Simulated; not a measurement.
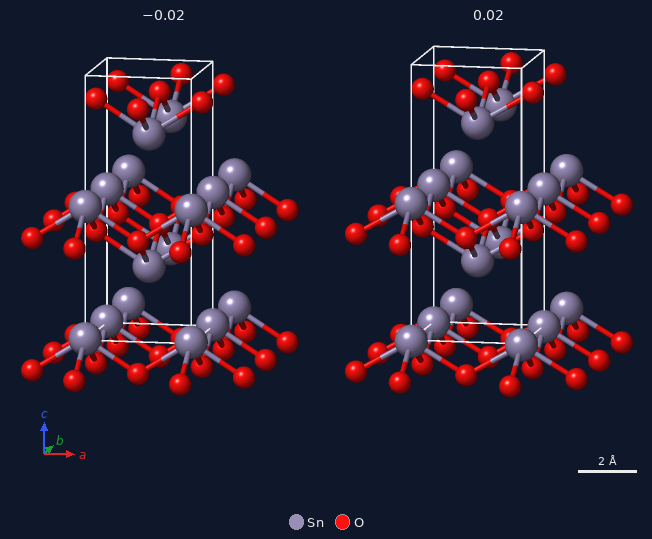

A crystal of SnO (set up in Cmce), under equal strain along all axes (cell held, atoms relaxed), with energies (extrapolated to zero smearing) counted from the relaxed crystal, which is the row at zero. The picture shows the first and the last member. The picture is a ball-and-stick view of the cell of the calculation, repeated 1 × 2 × 1 with one cell outlined, seen slightly off an axis.

Computed with an electronic-structure code: DFT PBE+D3(BJ), scalar-relativistic, plane waves, PAW. Set-up: plane-wave cutoff 420 eV; k-point mesh 10 × 10 × 4; occupations gaussian; smearing width 0.1 eV; no spin polarisation; atoms relaxed in a fixed cell; force threshold 0.008 eV/Å.

| strain | energy (meV/atom) | a (Å) | c (Å) |
| --- | --- | --- | --- |
| −0.02 | 10.57 | 3.759 | 9.327 |
| −0.01 | ? | ? | ? |
| 0.0 | 0.00 | 3.836 | 9.518 |
| 0.01 | 2.20 | 3.874 | 9.613 |
| 0.02 | 8.91 | 3.913 | 9.708 |

### Fill in the missing row.

A parabola through three neighbouring rows (−0.02, 0.0, 0.01) gives, with Lagrange weights, (0.3333)(10.57) + (1.0000)(0.00) + (−0.3333)(2.20) = 2.79 meV/atom. The calculation gives 2.67 meV/atom (a = 3.798 Å, c = 9.423 Å). The estimate is 0.12 meV/atom too high. From the first member to the last: O–Sn 2.218 → 2.264 Å.

The whole series:

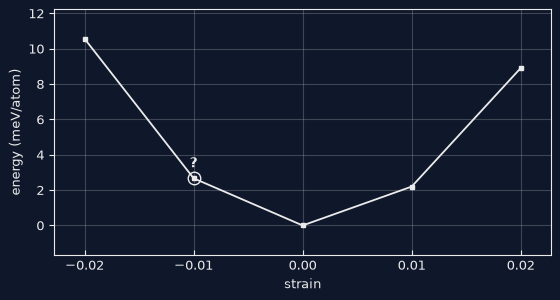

Wall-clock times with 8 atoms in the input, where recorded: PBE+D3(BJ) single point, 24 s; PBE+D3(BJ) relaxation (4 runs), 79 s to 2.9 min each. They ran on 2 threads of Intel Xeon at 2.7 GHz. Launch command: `dft run input.yaml --threads 2 --pin off --max-ram 5120MiB --backend cpu --events-out ev --progress --plain --runs-dir out`. This isn't a like-for-like benchmark. The hosts were shared with other jobs. The program was a development build.
